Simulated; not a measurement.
```yaml
crystal:
  lattice:
    - [7.70157, 0.00000, 0.00000]
    - [-3.85079, 6.66976, 0.00000]
    - [0.00000, 0.00000, 27.53945]
  atoms:
    - { symbol: P, position: [0.50000, 0.00000, 0.29049] }
    - { symbol: P, position: [0.50000, 0.50000, 0.29049] }
    - { symbol: P, position: [0.00000, 0.00000, 0.29049] }
    - { symbol: P, position: [0.00000, 0.50000, 0.29049] }
    - { symbol: Ga, position: [0.16667, 0.83333, 0.31903] }
    - { symbol: Ga, position: [0.16667, 0.33333, 0.31903] }
    - { symbol: Ga, position: [0.66667, 0.83333, 0.31903] }
    - { symbol: Ga, position: [0.66667, 0.33333, 0.31903] }
    - { symbol: P, position: [0.66667, 0.83333, 0.40466] }
    - { symbol: P, position: [0.66667, 0.33333, 0.40466] }
    - { symbol: P, position: [0.16667, 0.83333, 0.40466] }
    - { symbol: P, position: [0.16667, 0.33333, 0.40466] }
    - { symbol: Ga, position: [0.33414, 0.66599, 0.43243] }
    - { symbol: Ga, position: [0.33402, 0.16798, 0.43285] }
    - { symbol: Ga, position: [0.83209, 0.66605, 0.43227] }
    - { symbol: Ga, position: [0.83320, 0.16673, 0.43133] }
    - { symbol: P, position: [0.80495, 0.65209, 0.52114] }
    - { symbol: P, position: [0.83180, 0.16660, 0.52147] }
    - { symbol: P, position: [0.34828, 0.65138, 0.52133] }
    - { symbol: P, position: [0.34658, 0.19473, 0.52262] }
    - { symbol: Ga, position: [0.50314, 0.50258, 0.58133] }
    - { symbol: Ga, position: [0.48194, 0.99039, 0.53079] }
    - { symbol: Ga, position: [0.00870, 0.51636, 0.53108] }
    - { symbol: Ga, position: [0.00647, 0.99155, 0.53101] }
    - { symbol: Si, position: [0.93602, 0.89588, 0.66704] }
    - { symbol: Si, position: [0.10562, 0.71892, 0.65249] }
    - { symbol: H, position: [0.07603, 0.08532, 0.69333] }
    - { symbol: H, position: [0.75171, 0.77815, 0.69695] }
    - { symbol: H, position: [0.87999, 0.95572, 0.62027] }
    - { symbol: H, position: [0.29427, 0.84986, 0.62483] }
    - { symbol: H, position: [0.98342, 0.53221, 0.62283] }
    - { symbol: H, position: [0.15938, 0.65881, 0.69930] }
```

Relaxed with some atoms held in place (force components of up to 0.6 eV/Å remain on those).

The calculation used DFT PBE+D3(BJ), scalar-relativistic, plane waves, PAW.

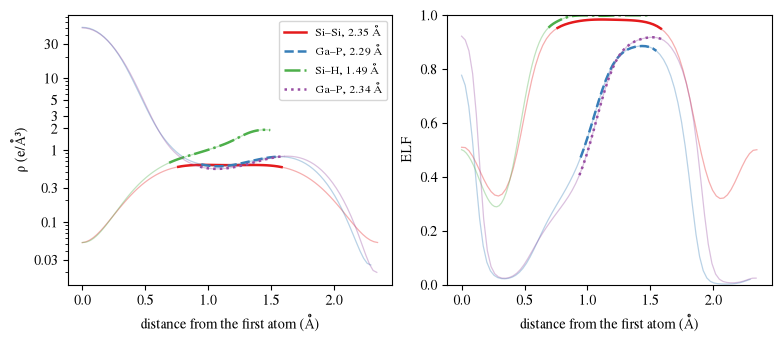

Ga$_{6}$SiP$_{6}$H$_{3}$ (slab). Valence pseudo-density and electron localisation function along straight lines between neighbouring atoms. Thin, pale parts lie inside the atomic spheres.

The density is the valence pseudo-density of a PAW calculation; it isn't the true density close to the nuclei.

Compare the contacts.

Si–Si (2.35 Å): the density is about 0.62 e/Å³ at the midpoint; the ELF peaks at about 1 between the atoms.
Ga–P (2.29 Å): the density is about 0.6 e/Å³ at the midpoint; the ELF peaks at about 0.90 in the valence shell of P, 0.9 Å from its nucleus, and is about 0.75 at the midpoint.
Si–H (1.49 Å): the density is about 0.73 e/Å³ at the midpoint; the ELF peaks at about 1 between the atoms; a covalent bond by its length.
Ga–P (2.34 Å): the density is about 0.57 e/Å³ at the midpoint; the ELF peaks at about 0.90 in the valence shell of P, 0.8 Å from its nucleus, and is about 0.75 at the midpoint.

The PBE+D3(BJ) relaxation behind this (32 atoms in its input) took 24 min on 4 threads of Arm Neoverse V2, with a peak memory of 4.3 GiB. Command: `dft run input.yaml --threads 4 --pin off --max-ram 10240MiB --backend cpu --events-out ev --progress --plain --runs-dir out`. The host was shared, so the time is rough. The program was a development build.
